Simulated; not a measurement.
# Calculations on LiMg

## 1. Relaxation

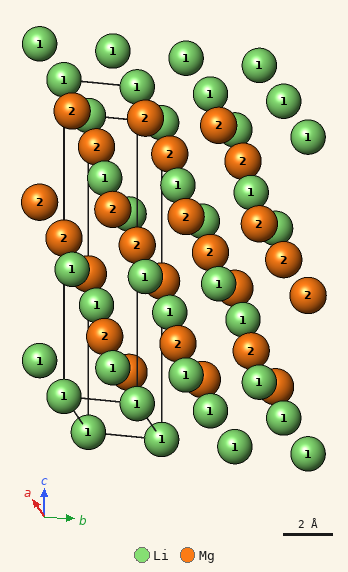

Starting structure of crystalline LiMg (set up in R-3m). Style: spheres-only. Shown: the conventional cell (3 times the calculation's cell), repeated 2 × 3 × 1 with one cell outlined, from a free direction. Lengths and directions refer to the drawn axes.

The calculation used DFT PBEsol, scalar-relativistic, plane waves, PAW.

The input:
```yaml
crystal:
  lattice:
    - [1.5457510101, 0.8924397618, 5.0810520986]
    - [-1.5457510101, 0.8924397618, 5.0810520986]
    - [0.0, -1.7848795236, 5.0810520986]
  atoms:
    - { symbol: Li, position: [0.0, 0.0, 0.0] }
    - { symbol: Mg, position: [0.5, 0.5, 0.5] }
basis:
  ecutwfc: 420
kpoints:
  mp_grid: { grid: [15, 15, 15] }
hamiltonian:
  xc: pbesol
scf:
  occupations: { method: gaussian, width: 0.1 }
output:
  forces: true
  stress: true
  eigenvalues: true
relax:
  adjacent_minimum: "off"
  f_tol: 0.005
  max_steps: 80
  cell: { stress_tol: 0.05 }
```

Command:
```bash
dft run input.yaml --threads 1 --pin off --max-ram 1331MiB --backend cpu --events-out ev --progress --plain --runs-dir out
```

Where does the relaxation end?

Answer. After 2 accepted moves (3 points after the start) the energy has fallen by 0.6 meV per atom. All forces vanish by symmetry, so only the cell relaxes. Pressure: −0.19 GPa at the start and 0.00 GPa at the end. The SCF was repeated once at an unchanged geometry on a basis and grid sized afresh for the cell, which shifted the energy by less than 0.05 meV per atom at most. No atom moves by more than 0.005 Å relative to the cell. The volume changes by −0.9 %, with a = b 3.092 → 3.097 Å (+0.2 %), c 15.243 → 15.051 Å (−1.3 %). Near-neighbour distances that change, for instance: Li1–Mg2 3.105 → 3.080 Å, Mg2–Mg2 3.092 → 3.097 Å, Li1–Li1 3.092 → 3.097 Å. The space group stays R-3m (No. 166).

History of the run:

| step | E − E(0), meV/atom | pressure, GPa | volume, Å³/atom | note |
| --- | --- | --- | --- | --- |
| 0 | 0.00 | -0.19 | 21.028 |  |
| 1 | -0.60 | -0.03 | 20.866 |  |
| 2 | -0.61 | 0.00 | 20.832 |  |
| 3 | -0.61 | 0.00 | 20.832 | same geometry, new basis |

After the run, drawn alike:

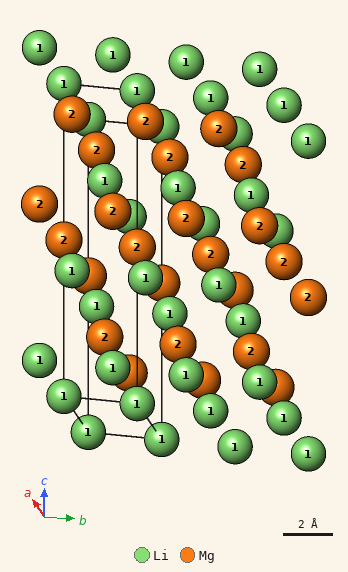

## 2. A change

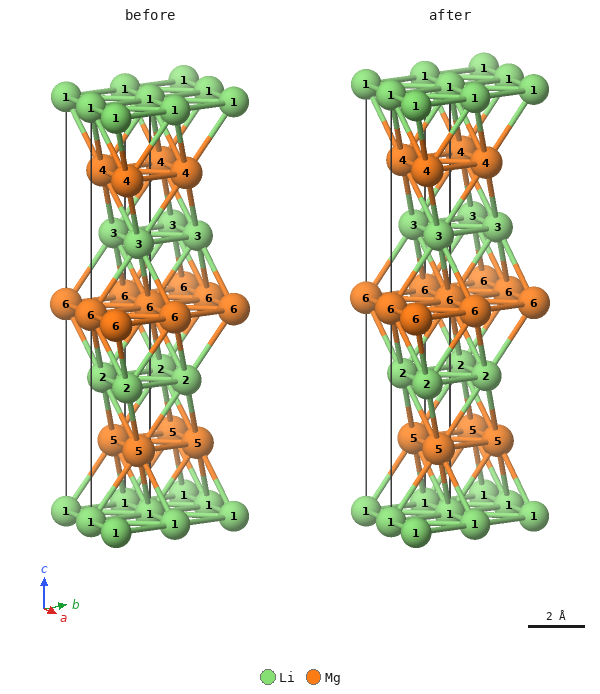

Left: crystalline LiMg (set up in R-3m). Right: the same structure after one change, at the same scale. Style: ball-and-stick. Shown: the cell of the calculation, repeated 2 × 2 × 1 with one cell outlined, slightly off an axis.

The calculation used an electronic-structure code, DFT PBEsol, scalar-relativistic, plane waves, PAW. Settings: plane-wave cutoff 420 eV; k-point mesh 15 × 15 × 4; occupations gaussian; smearing width 0.1 eV; no spin polarisation.

**What was changed?**

Strain along c alone, +3.0 %, is applied. Symmetry leaves the atoms no freedom, so this is a single point.

**What does the change do?**

Energy change: +2.8 meV per atom. Pressure: 0.0 GPa before, −0.6 GPa after. The principal stresses (compression positive) are −1.6 GPa along c and −0.1 GPa across it. All forces vanish by symmetry. Near-neighbour distances before and after: Li–Mg 3.080 → 3.142 Å. The space group stays R-3m (No. 166).

## 3. Series

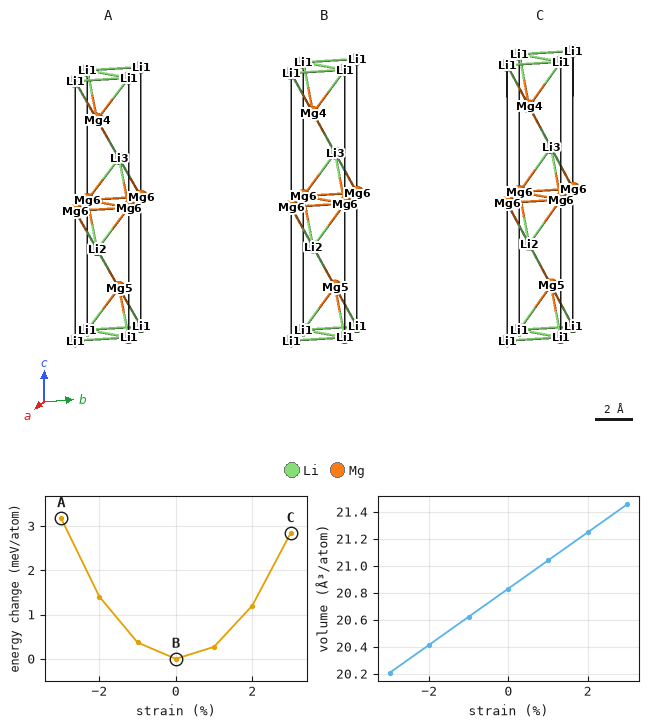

Members of a series of calculations on a crystal of LiMg (set up in R-3m), marked on the first curve. A ball-and-stick model of the cell of the calculation, seen slightly off an axis.

Theory: DFT PBEsol, scalar-relativistic, plane waves, PAW. Settings: plane-wave cutoff 420 eV; k-point mesh 15 × 15 × 4; occupations gaussian; smearing width 0.1 eV; no spin polarisation.

### Which kind of strain is it, and how does the structure respond?

Strain along c alone, the other axes held, atoms relaxed. A (strain −3.0 %): energy change 3.2 meV/atom, volume 20.21 Å³ per atom. B (strain 0.0 %): energy change 0.0 meV/atom, volume 20.83 Å³ per atom. C (strain 3.0 %): energy change 2.8 meV/atom, volume 21.46 Å³ per atom. The rest compares A with C. The drawn cell changes as follows: a = b unchanged at 3.097 Å, c 14.600 → 15.503 Å (+6.2 %); the volume changes by +6.2 %. Among the bonded contacts that change: Li–Mg 3.019 → 3.142 Å.

Wall times, where recorded: PBEsol single point (7 runs, 6 atoms), 15 to 19 s each on one thread (processor not recorded); PBEsol cell relaxation (2 atoms), 58 s on one thread of Arm Neoverse N1. Each time covers all that its run computed. Some hosts were shared, and the program was a development build.
